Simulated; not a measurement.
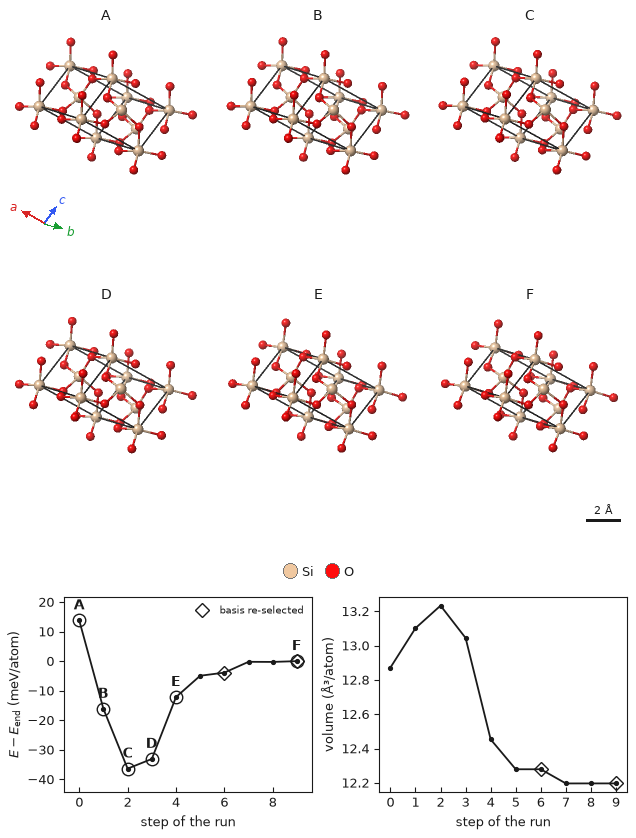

Frames of a relaxation of solid SiO$_{2}$ (set up in I-42d), marked on the history of the run. Style: ball-and-stick. Shown: the cell of the calculation, from a free direction.

Case: relaxed at 8 GPa.

Theory: DFT PBE, scalar-relativistic, plane waves, PAW.

Input file:
```yaml
crystal:
  lattice:
    - [-2.3290126076, 2.3290126076, 3.5595373229]
    - [2.3290126076, -2.3290126076, 3.5595373229]
    - [2.3290126076, 2.3290126076, -3.5595373229]
  atoms:
    - { symbol: Si, position: [0.0, 0.0, 0.0] }
    - { symbol: Si, position: [0.75, 0.25, 0.5] }
    - { symbol: O, position: [0.375, 0.2529398316, 0.3779398316] }
    - { symbol: O, position: [1.0029398316, 0.625, 0.8779398316] }
    - { symbol: O, position: [0.7470601684, 0.125, 0.1220601684] }
    - { symbol: O, position: [0.875, -0.0029398316, 0.6220601684] }
basis:
  ecutwfc: 420
kpoints:
  mp_grid: { grid: [8, 8, 8] }
hamiltonian:
  xc: pbe
scf:
  occupations: { method: gaussian, width: 0.02 }
output:
  forces: true
  stress: true
  eigenvalues: true
relax:
  adjacent_minimum: "off"
  f_tol: 0.008
  max_steps: 50
  cell: { stress_tol: 0.08, p_target: 8.0 }
```

Command:
```bash
dft run input.yaml --threads 1 --pin off --max-ram 2560MiB --backend cpu --events-out ev --progress --plain --runs-dir out
```

Describe the path.

The energy falls by 13.8 meV per atom in 7 accepted moves (9 points after the start). With the target pressure of 8 GPa, the enthalpy E + pV changes by −47.5 meV per atom. The largest force component goes from 1.2 to 0.0038 eV/Å. The pressure goes from 19.25 to 7.99 GPa. At 2 points the geometry stayed and the basis and grid were re-selected for the new cell (energy shift of 1.1 meV per atom at most each time). The largest moves relative to the cell, 0.17 Å, are those of O3, O4, O5 and O6. O4 goes along [1 0 1]. Si stays in place. Cell: a = b = c 4.850 → 4.842 Å (−0.1 %), α 122.6° → 125.1°, β 122.6° → 125.1°, γ 85.6° → 81.4°. Volume −5.2 %. Near-neighbour distances that change, for instance: Si1–O3 1.582 → 1.622 Å. Among the angles between lasting bonds that change: Si1–O3–Si2 135.7° → 126.0°. The space group stays I-42d (No. 122). From step 0 to 1: volume +1.8 %, energy −29.9 meV per atom. From step 1 to 2: O atoms move most (0.04 Å), volume +1.0 %, energy −20.2 meV per atom. From step 2 to 3: O atoms move most (0.04 Å), volume −1.4 %, energy +3.3 meV per atom. From step 3 to 4: O atoms move most (0.07 Å), volume −4.5 %, energy +20.9 meV per atom. From step 4 to 9: O atoms move most (0.02 Å), volume −2.1 %, energy +12.2 meV per atom.

| step | E − E(0), meV/atom | largest force component, eV/Å | pressure, GPa | volume, Å³/atom | note |
| --- | --- | --- | --- | --- | --- |
| 0 | 0.00 | 1.1804 | 19.25 | 12.872 |  |
| 1 | -29.92 | 0.7858 | 13.68 | 13.102 |  |
| 2 | -50.14 | 0.2662 | 7.20 | 13.233 |  |
| 3 | -46.86 | 0.0836 | 5.84 | 13.044 |  |
| 4 | -25.94 | 0.1171 | 6.04 | 12.453 |  |
| 5 | -18.71 | 0.0054 | 8.04 | 12.279 |  |
| 6 | -17.66 | 0.0056 | 7.86 | 12.279 | same geometry, new basis |
| 7 | -13.99 | 0.0106 | 7.99 | 12.196 |  |
| 8 | -14.03 | 0.0038 | 8.02 | 12.197 |  |
| 9 | -13.77 | 0.0038 | 7.99 | 12.197 | same geometry, new basis |

The run behind this (6 atoms in its input) took 2.2 min (wall time) on one thread of Arm Neoverse V1, with a peak memory of 0.44 GiB. The host was shared, so the time is rough. The program was a development build.
